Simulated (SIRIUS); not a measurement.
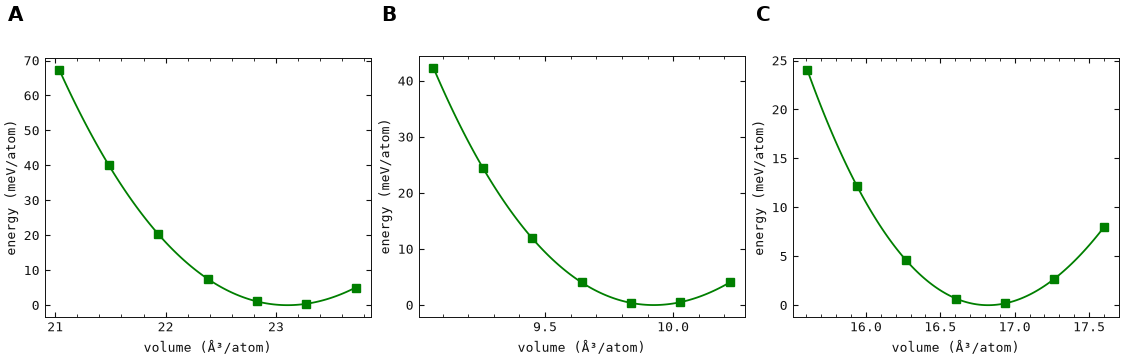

Each panel shows the energy against volume for one of these solids: Al, Fm-3m (No. 225); CuO, P-6m2 (No. 187); Hf, P6_3/mmc (No. 194).

Computed with SIRIUS 7.12.0: all-electron LAPW DFT, no spin polarisation; energies at scaled volumes of the given cell, shape and fractions fixed, counted from the fit's minimum, third-order Birch-Murnaghan fit. Level: RPBE.

Match the panels to the solids.

A is Hf (energy from 0.46 meV/atom to 67.23 meV/atom, V0 23.1 Å³/atom, B0 102 GPa); B is CuO (energy from 0.39 meV/atom to 42.34 meV/atom, V0 9.924 Å³/atom, B0 154 GPa); C is Al (energy from 0.20 meV/atom to 24.00 meV/atom, V0 16.82 Å³/atom, B0 76.8 GPa).

For CuO, limits of the calculation: coarse k mesh; the atomic fractions, and in a volume scan the shape, are frozen while scaling, which makes layered, chain and framework solids too stiff.

For Hf, limits of the calculation: the atomic fractions, and in a volume scan the shape, are frozen while scaling, which makes layered, chain and framework solids too stiff.

Cost: 3 timed runs behind this (RPBE equation of state) took 75 s to 7.4 min of wall time each, on 1 to 2 threads of Arm Neoverse V2. The hosts were shared, so the times are rough.
